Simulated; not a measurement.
# Geometry relaxation, with input and output: WSi6 (part 2 of 3)

The same run, continued: WSi6 (slab, 7 atoms in the cell); DFT PBEsol, scalar-relativistic, plane waves, PAW, spin-polarised; cutoff 420 eV, 9×9×1 k-mesh, Gaussian smearing of 0.05 eV, collinear spins. The structure derives from a Materials Project entry. The input holds or restrains some coordinates. It belongs to a series of runs on one base structure; here: W over the place (0/6, 0/6) of the surface cell, its height relaxed.

Geometry of the input (Å; fractional positions):
```
3.8249  0.0000  0.0000
-1.9124  3.3125  0.0000
0.0000  0.0000  26.1211
Si 0.6667  0.3333  0.3254
Si 0.3333  0.6667  0.3559
Si 0.3333  0.6667  0.4465
Si 0.6667  0.3333  0.4756
Si 0.6667  0.3333  0.5673
Si 0.3333  0.6667  0.5929
W  0.3333  0.6667  0.6978
```

What the program printed, continued:
```
SCF iter   1: F=—  HF=-13977.195572 eV  |F-HF|=—  |Δ(HF+E_count)|=         —  Δρ=1.32e-2 (↑1.32e-2 ↓1.10e-2)  dr2=2.30e-1  dr2_m=4.15e-1  M=3.801 μB ∫|m|=3.887 μB  β_m=1.00  ethr=2.86e-3  p=0.057 e·Å  D=3.12e-2 V/Å  ΔV_dip=-0.82 eV  dr2_dipole=7.51e-2  V_vac-E_F(+/−)=3.79/4.61 eV  ⟨swp⟩=5.0  Hψ=2148  notcnv=0  defer=26
efield: sawtooth ramp at fractional position 0.9916 (handed on by an earlier solve), width 0.0400; the density the first Hamiltonian is built on has a dipole p = 0.057 e·Å; the dipole correction subtracts the counter field D = 3.12e-2 V/Å, which shifts the + side's vacuum level by -0.82 eV against the − side's; the planar-averaged density in the ramp window peaks in size at 1.2e-6 e/Å³
preconditioner: auto → LDOS  [metal: Δε(μ)=0.038 eV  Ē_g=6.458 eV  σ=0.050 eV  W_gap=0.39  n_scr=20 (ndim 8)  ℏωp=11.2 eV  f_vac=0.485  D(μ)=3.51/eV (n_scr^D=10)]
spin=Collinear: LDOS preconditioning applied to the charge; magnetization (m = ρ↑ − ρ↓) channel mixes plain (no charge-response kernel on spin).
SCF iter   2: F=—  HF=-13977.409244 eV  |F-HF|=—  |Δ(HF+E_count)|=   2.14e-1  Δρ=2.52e-3 (↑2.52e-3 ↓1.86e-3)  dr2=9.68e-2  dr2_m=2.48e-3  M=3.790 μB ∫|m|=3.870 μB  β_m=1.00  ethr=6.06e-4  p=0.064 e·Å  D=3.49e-2 V/Å  ΔV_dip=-0.91 eV  dr2_dipole=3.89e-2  V_vac-E_F(+/−)=3.72/4.63 eV  ⟨swp⟩=2.7  Hψ=1502  notcnv=0  defer=55  κ⁻¹=1.0e0(r=1)
preconditioner: auto → Resta (q_TF=auto, 1.902 Å⁻¹)  ε∞=4.0  [insulator: Δε(μ)=0.049 eV  Ē_g=6.427 eV  σ=0.050 eV  W_gap=0.51  n_scr=20 (ndim 8)  ℏωp=11.2 eV  f_vac=0.485  D(μ)=3.39/eV (n_scr^D=10)  ε∞_Penn≈4.0  vacuum switching on, ρ_ref=3.0e-3 e/Å³]
spin=Collinear: Resta preconditioning applied to the charge; magnetization (m = ρ↑ − ρ↓) channel mixes plain (no charge-response kernel on spin).
density mixer auto → broyden: gapped, with many states about μ (density of states about μ 1.11 of a free-electron gas's, 20 screened modes)
SCF iter   3: F=—  HF=-13977.399352 eV  |F-HF|=—  |Δ(HF+E_count)|=   9.89e-3  Δρ=1.39e-3 (↑1.27e-3 ↓1.39e-3)  dr2=1.93e-1  dr2_m=8.41e-4  M=3.922 μB ∫|m|=3.994 μB  β_m=1.00  ethr=2.55e-4  p=0.091 e·Å  D=4.96e-2 V/Å  ΔV_dip=-1.29 eV  dr2_dipole=1.29e-1  V_vac-E_F(+/−)=3.49/4.78 eV  ⟨swp⟩=2.5  Hψ=868  notcnv=0  defer=57  κ⁻¹=4.4e-1(r=2)
SCF iter   4: F=—  HF=-13977.396676 eV  |F-HF|=—  |Δ(HF+E_count)|=   2.68e-3  Δρ=1.10e-3 (↑1.00e-3 ↓1.10e-3)  dr2=1.17e-2  dr2_m=1.04e-4  M=3.850 μB ∫|m|=3.928 μB  β_m=1.00  ethr=2.55e-4  p=0.072 e·Å  D=3.94e-2 V/Å  ΔV_dip=-1.03 eV  dr2_dipole=1.49e-3  V_vac-E_F(+/−)=3.64/4.67 eV  ⟨swp⟩=1.3  Hψ=843  notcnv=0  defer=55  κ⁻¹=4.4e-3(r=3)
SCF iter   5: F=—  HF=-13977.395713 eV  |F-HF|=—  |Δ(HF+E_count)|=   9.63e-4  Δρ=4.41e-4 (↑4.16e-4 ↓4.41e-4)  dr2=3.30e-3  dr2_m=8.16e-5  M=3.911 μB ∫|m|=3.990 μB  β_m=1.00  ethr=3.09e-5  p=0.073 e·Å  D=3.98e-2 V/Å  ΔV_dip=-1.04 eV  dr2_dipole=2.15e-3  V_vac-E_F(+/−)=3.63/4.67 eV  ⟨swp⟩=2.3  Hψ=979  notcnv=0  defer=55  κ⁻¹=2.3e-4(r=4)
SCF iter   6: F=—  HF=-13977.398212 eV  |F-HF|=—  |Δ(HF+E_count)|=   2.50e-3  Δρ=1.76e-4 (↑1.75e-4 ↓1.76e-4)  dr2=6.42e-4  dr2_m=1.39e-5  M=3.947 μB ∫|m|=4.028 μB  β_m=1.00  ethr=8.69e-6  p=0.066 e·Å  D=3.58e-2 V/Å  ΔV_dip=-0.94 eV  dr2_dipole=2.11e-4  V_vac-E_F(+/−)=3.70/4.64 eV  ⟨swp⟩=2.6  Hψ=1033  notcnv=0  defer=56  κ⁻¹=3.3e-5(r=5)
SCF iter   7: F=—  HF=-13977.398775 eV  |F-HF|=—  |Δ(HF+E_count)|=   5.64e-4  Δρ=1.15e-4 (↑1.13e-4 ↓1.15e-4)  dr2=5.09e-4  dr2_m=1.76e-6  M=3.953 μB ∫|m|=4.035 μB  β_m=1.00  ethr=1.69e-6  p=0.064 e·Å  D=3.53e-2 V/Å  ΔV_dip=-0.92 eV  dr2_dipole=2.29e-4  V_vac-E_F(+/−)=3.71/4.63 eV  ⟨swp⟩=2.0  Hψ=750  notcnv=0  defer=56  κ⁻¹=3.2e-5(r=6)
SCF iter   8: F=—  HF=-13977.399254 eV  |F-HF|=—  |Δ(HF+E_count)|=   4.78e-4  Δρ=6.74e-5 (↑6.66e-5 ↓6.74e-5)  dr2=1.61e-4  dr2_m=1.19e-6  M=3.953 μB ∫|m|=4.035 μB  β_m=1.00  ethr=1.34e-6  p=0.063 e·Å  D=3.43e-2 V/Å  ΔV_dip=-0.90 eV  dr2_dipole=3.08e-5  V_vac-E_F(+/−)=3.73/4.63 eV  ⟨swp⟩=2.0  Hψ=787  notcnv=0  defer=56  κ⁻¹=6.8e-6(r=7)
SCF iter   9: F=—  HF=-13977.399535 eV  |F-HF|=—  |Δ(HF+E_count)|=   2.81e-4  Δρ=3.69e-5 (↑3.47e-5 ↓3.69e-5)  dr2=2.58e-5  dr2_m=6.90e-7  M=3.942 μB ∫|m|=4.024 μB  β_m=1.00  ethr=4.24e-7  p=0.062 e·Å  D=3.38e-2 V/Å  ΔV_dip=-0.88 eV  dr2_dipole=6.15e-7  V_vac-E_F(+/−)=3.75/4.64 eV  ⟨swp⟩=2.2  Hψ=937  notcnv=0  defer=56  κ⁻¹=3.9e-7(r=8)
SCF iter  10: F=—  HF=-13977.399547 eV  |F-HF|=—  |Δ(HF+E_count)|=   1.16e-5  Δρ=4.01e-5 (↑4.01e-5 ↓2.67e-5)  dr2=8.15e-5  dr2_m=1.28e-6  M=3.941 μB ∫|m|=4.023 μB  β_m=1.00  ethr=6.80e-8  p=0.062 e·Å  D=3.38e-2 V/Å  ΔV_dip=-0.88 eV  dr2_dipole=4.54e-5  V_vac-E_F(+/−)=3.76/4.64 eV  ⟨swp⟩=2.1  Hψ=992  notcnv=0  defer=56  κ⁻¹=2.6e-7(r=8)
SCF iter  11: F=-13977.399527 eV  HF=-13977.399546 eV  |F-HF|=1.95e-5  |Δ(HF+E_count)|=   5.98e-7  Δρ=1.69e-5 (↑1.38e-5 ↓1.69e-5)  dr2=1.34e-5  dr2_m=5.35e-7  M=3.941 μB ∫|m|=4.023 μB  ethr=6.80e-8  p=0.062 e·Å  D=3.37e-2 V/Å  ΔV_dip=-0.88 eV  dr2_dipole=8.63e-6  V_vac-E_F(+/−)=3.76/4.64 eV  ⟨swp⟩=19.5  Hψ=6378  notcnv=0
SCF 3 converged in 11 iterations: F = -13977.399527 eV  dr2 = 1.34e-5
relax step   3: F+E_penalty+E_count = -13977.39952653 eV  Δ(F+E_penalty+E_count) = -2.362e-2 eV  max|allowed force component| = 8.386e-1 eV/Å  Δτ_max = 0.1950 Å  (11 SCF iters, dr2 threshold 4.58e-5 eV, accepted)
SCF iter   1: F=—  HF=-13977.387659 eV  |F-HF|=—  |Δ(HF+E_count)|=         —  Δρ=5.93e-3 (↑5.93e-3 ↓4.92e-3)  dr2=4.44e-2  dr2_m=8.30e-2  M=4.029 μB ∫|m|=4.122 μB  β_m=1.00  ethr=1.17e-3  p=0.062 e·Å  D=3.37e-2 V/Å  ΔV_dip=-0.88 eV  dr2_dipole=1.05e-2  V_vac-E_F(+/−)=3.78/4.66 eV  ⟨swp⟩=4.0  Hψ=1789  notcnv=0  defer=56
efield: sawtooth ramp at fractional position 0.9916 (handed on by an earlier solve), width 0.0400; the density the first Hamiltonian is built on has a dipole p = 0.062 e·Å; the dipole correction subtracts the counter field D = 3.37e-2 V/Å, which shifts the + side's vacuum level by -0.88 eV against the − side's; the planar-averaged density in the ramp window peaks in size at 9.5e-7 e/Å³
preconditioner: auto → LDOS  [metal: Δε(μ)=0.041 eV  Ē_g=6.391 eV  σ=0.050 eV  W_gap=0.40  n_scr=20 (ndim 8)  ℏωp=11.2 eV  f_vac=0.479  D(μ)=3.55/eV (n_scr^D=10)]
spin=Collinear: LDOS preconditioning applied to the charge; magnetization (m = ρ↑ − ρ↓) channel mixes plain (no charge-response kernel on spin).
SCF iter   2: F=—  HF=-13977.432782 eV  |F-HF|=—  |Δ(HF+E_count)|=   4.51e-2  Δρ=1.20e-3 (↑1.20e-3 ↓8.33e-4)  dr2=2.58e-2  dr2_m=5.91e-4  M=4.052 μB ∫|m|=4.146 μB  β_m=0.32  ethr=1.17e-4  p=0.060 e·Å  D=3.28e-2 V/Å  ΔV_dip=-0.86 eV  dr2_dipole=1.26e-2  V_vac-E_F(+/−)=3.81/4.67 eV  ⟨swp⟩=2.2  Hψ=1440  notcnv=0  defer=57
density mixer auto → msr1: a metal under ldos (density of states about μ 1.01 of a free-electron gas's, 20 screened modes)
SCF iter   3: F=—  HF=-13977.430578 eV  |F-HF|=—  |Δ(HF+E_count)|=   2.20e-3  Δρ=5.84e-4 (↑5.38e-4 ↓5.84e-4)  dr2=1.16e-2  dr2_m=9.63e-5  M=4.047 μB ∫|m|=4.142 μB  β_m=0.51  ethr=6.79e-5  p=0.059 e·Å  D=3.21e-2 V/Å  ΔV_dip=-0.84 eV  dr2_dipole=6.11e-3  V_vac-E_F(+/−)=3.83/4.67 eV  ⟨swp⟩=1.0  Hψ=672  notcnv=0  defer=57
SCF iter   4: F=—  HF=-13977.430148 eV  |F-HF|=—  |Δ(HF+E_count)|=   4.30e-4  Δρ=1.75e-4 (↑1.40e-4 ↓1.75e-4)  dr2=1.40e-3  dr2_m=2.19e-5  M=4.035 μB ∫|m|=4.130 μB  β_m=0.48  ethr=3.05e-5  p=0.060 e·Å  D=3.27e-2 V/Å  ΔV_dip=-0.85 eV  dr2_dipole=8.72e-4  V_vac-E_F(+/−)=3.80/4.65 eV  ⟨swp⟩=1.0  Hψ=672  notcnv=0  defer=57
SCF iter   5: F=—  HF=-13977.430206 eV  |F-HF|=—  |Δ(HF+E_count)|=   5.85e-5  Δρ=7.31e-5 (↑6.41e-5 ↓7.31e-5)  dr2=4.59e-5  dr2_m=9.23e-6  M=4.029 μB ∫|m|=4.125 μB  β_m=0.59  ethr=3.67e-6  p=0.059 e·Å  D=3.25e-2 V/Å  ΔV_dip=-0.85 eV  dr2_dipole=1.44e-5  V_vac-E_F(+/−)=3.80/4.65 eV  ⟨swp⟩=1.7  Hψ=700  notcnv=0  defer=57
SCF iter   6: F=-13977.430161 eV  HF=-13977.430208 eV  |F-HF|=4.69e-5  |Δ(HF+E_count)|=   1.62e-6  Δρ=1.87e-5 (↑1.54e-5 ↓1.87e-5)  dr2=3.12e-5  dr2_m=1.96e-7  M=4.029 μB ∫|m|=4.125 μB  ethr=1.21e-7  p=0.059 e·Å  D=3.24e-2 V/Å  ΔV_dip=-0.85 eV  dr2_dipole=1.96e-5  V_vac-E_F(+/−)=3.80/4.64 eV  ⟨swp⟩=19.0  Hψ=6883  notcnv=0
SCF 4 converged in 6 iterations: F = -13977.430161 eV  dr2 = 3.12e-5
relax step   4: F+E_penalty+E_count = -13977.43016122 eV  Δ(F+E_penalty+E_count) = -3.063e-2 eV  max|allowed force component| = 7.371e-2 eV/Å  Δτ_max = 0.0857 Å  (6 SCF iters, dr2 threshold 1.00e-4 eV, accepted)
SCF iter   1: F=—  HF=-13977.430116 eV  |F-HF|=—  |Δ(HF+E_count)|=         —  Δρ=5.50e-4 (↑5.50e-4 ↓4.58e-4)  dr2=3.13e-4  dr2_m=7.20e-4  M=4.022 μB ∫|m|=4.117 μB  β_m=1.00  ethr=9.94e-6  p=0.059 e·Å  D=3.24e-2 V/Å  ΔV_dip=-0.85 eV  dr2_dipole=5.47e-5  V_vac-E_F(+/−)=3.79/4.64 eV  ⟨swp⟩=2.1  Hψ=1442  notcnv=0  defer=40
efield: sawtooth ramp at fractional position 0.9916 (handed on by an earlier solve), width 0.0400; the density the first Hamiltonian is built on has a dipole p = 0.059 e·Å; the dipole correction subtracts the counter field D = 3.24e-2 V/Å, which shifts the + side's vacuum level by -0.85 eV against the − side's; the planar-averaged density in the ramp window peaks in size at 1.0e-6 e/Å³
preconditioner: auto → LDOS  [metal: Δε(μ)=0.042 eV  Ē_g=6.416 eV  σ=0.050 eV  W_gap=0.41  n_scr=14 (ndim 8)  ℏωp=11.2 eV  f_vac=0.479  D(μ)=2.80/eV (n_scr^D=10)]
spin=Collinear: LDOS preconditioning applied to the charge; magnetization (m = ρ↑ − ρ↓) channel mixes plain (no charge-response kernel on spin).
SCF iter   2: F=—  HF=-13977.430524 eV  |F-HF|=—  |Δ(HF+E_count)|=   4.08e-4  Δρ=1.06e-4 (↑1.06e-4 ↓7.54e-5)  dr2=1.31e-4  dr2_m=4.41e-6  M=4.021 μB ∫|m|=4.115 μB  β_m=0.32  ethr=8.24e-7  p=0.059 e·Å  D=3.25e-2 V/Å  ΔV_dip=-0.85 eV  dr2_dipole=4.51e-5  V_vac-E_F(+/−)=3.79/4.64 eV  ⟨swp⟩=2.0  Hψ=1277  notcnv=0  defer=40
density mixer auto → msr1: a metal under ldos (density of states about μ 1.02 of a free-electron gas's, 20 screened modes)
SCF iter   3: F=—  HF=-13977.430507 eV  |F-HF|=—  |Δ(HF+E_count)|=   1.65e-5  Δρ=5.63e-5 (↑4.77e-5 ↓5.63e-5)  dr2=5.54e-5  dr2_m=1.33e-6  M=4.021 μB ∫|m|=4.115 μB  β_m=0.52  ethr=3.46e-7  p=0.060 e·Å  D=3.25e-2 V/Å  ΔV_dip=-0.85 eV  dr2_dipole=2.18e-5  V_vac-E_F(+/−)=3.79/4.64 eV  ⟨swp⟩=1.2  Hψ=676  notcnv=0  defer=41
SCF iter   4: F=—  HF=-13977.430506 eV  |F-HF|=—  |Δ(HF+E_count)|=   1.38e-6  Δρ=1.40e-5 (↑9.48e-6 ↓1.40e-5)  dr2=2.94e-6  dr2_m=2.29e-7  M=4.023 μB ∫|m|=4.117 μB  β_m=0.54  ethr=1.46e-7  p=0.059 e·Å  D=3.24e-2 V/Å  ΔV_dip=-0.85 eV  dr2_dipole=1.26e-6  V_vac-E_F(+/−)=3.79/4.64 eV  ⟨swp⟩=1.0  Hψ=672  notcnv=0  defer=41
SCF iter   5: F=—  HF=-13977.430507 eV  |F-HF|=—  |Δ(HF+E_count)|=   9.29e-7  Δρ=5.99e-6 (↑4.96e-6 ↓5.99e-6)  dr2=2.96e-7  dr2_m=6.16e-8  M=4.023 μB ∫|m|=4.117 μB  β_m=0.62  ethr=7.75e-9  p=0.059 e·Å  D=3.24e-2 V/Å  ΔV_dip=-0.85 eV  dr2_dipole=2.98e-8  V_vac-E_F(+/−)=3.79/4.64 eV  ⟨swp⟩=2.2  Hψ=887  notcnv=0  defer=41
SCF iter   6: F=-13977.430507 eV  HF=-13977.430507 eV  |F-HF|=7.13e-10  |Δ(HF+E_count)|=   1.40e-7  Δρ=1.54e-6 (↑9.45e-7 ↓1.54e-6)  dr2=3.62e-8  dr2_m=2.89e-9  M=4.024 μB ∫|m|=4.118 μB  ethr=2.63e-10  p=0.059 e·Å  D=3.24e-2 V/Å  ΔV_dip=-0.85 eV  dr2_dipole=2.39e-9  V_vac-E_F(+/−)=3.79/4.64 eV  ⟨swp⟩=14.1  Hψ=5427  notcnv=0
SCF 5 converged in 6 iterations: F = -13977.430507 eV  dr2 = 3.62e-8
relax step   5: F+E_penalty+E_count = -13977.43050669 eV  Δ(F+E_penalty+E_count) = -3.455e-4 eV  max|allowed force component| = 1.422e-3 eV/Å  Δτ_max = 0.0079 Å  (6 SCF iters, accepted)
```

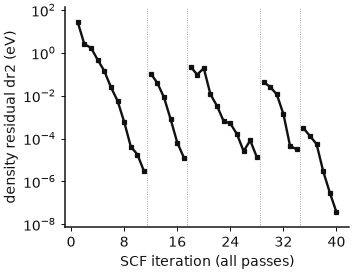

Figure 1. Convergence of the self-consistent field: density residual dr2 against the SCF iteration. The dotted lines part the SCF passes of the relaxation: geometry steps, rejected trials and re-solves on a re-selected basis. The 5 passes take 6 to 11 iterations each, 40 in all.

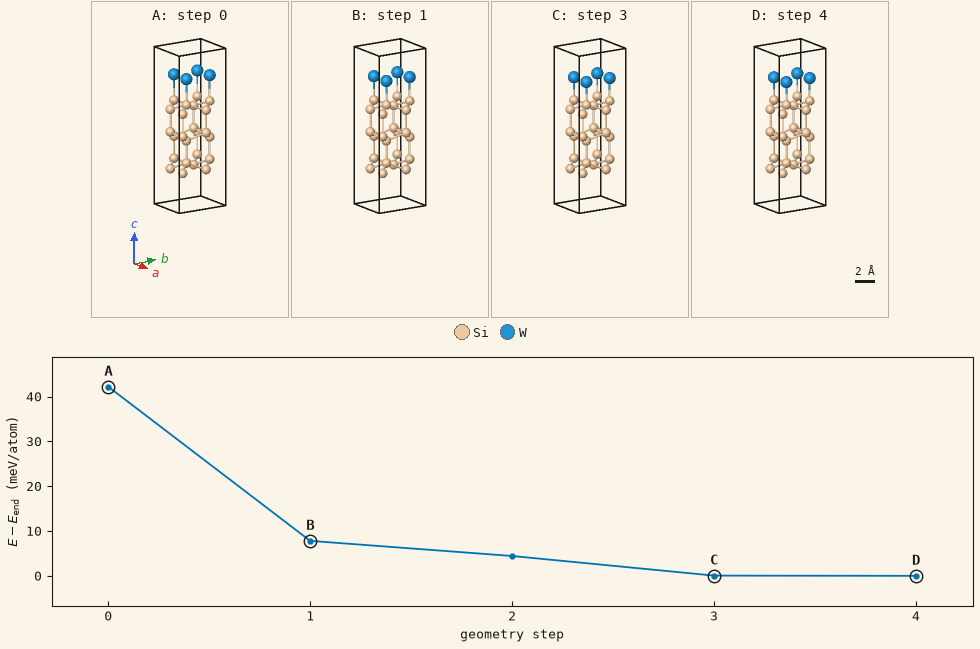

Figure 2. Frames of the restrained relaxation (ball-and-stick view of the 2 × 2 repeat of the cell, with the vacuum cut short, seen slightly off an axis) above the curves, on which the letters mark them (the first geometry is step 0 here and step 1 in the log).

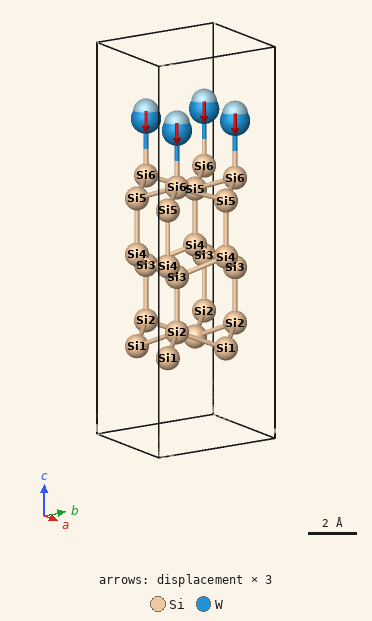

Figure 3. Start (faint) and end (solid) with the displacements as red arrows, magnified 3 times (ball-and-stick view of the 2 × 2 repeat of the cell, with the vacuum cut short, seen slightly off an axis). The energy falls by 42.2 meV per atom in 4 geometry steps. The largest force component left free by the constraints goes from 1.5 to 0.0014 eV/Å. W7 moves most: 0.31 Å. Si stays in place. The lattice vectors keep their values. Among the contacts that change: Si6–W7 2.740 → 2.428 Å. (Atoms are counted from 1 in the order of the input.)

Run time: the PBEsol relaxation behind this (7 atoms in its input) took 2 min (wall time) on one thread of Arm Neoverse V2, with a peak memory of 0.65 GiB. Launch command: `dft run input.yaml --threads 1 --pin off --max-ram 2560MiB --backend cpu --events-out ev --progress --plain --runs-dir out`. The host was shared, and the program was a development build.
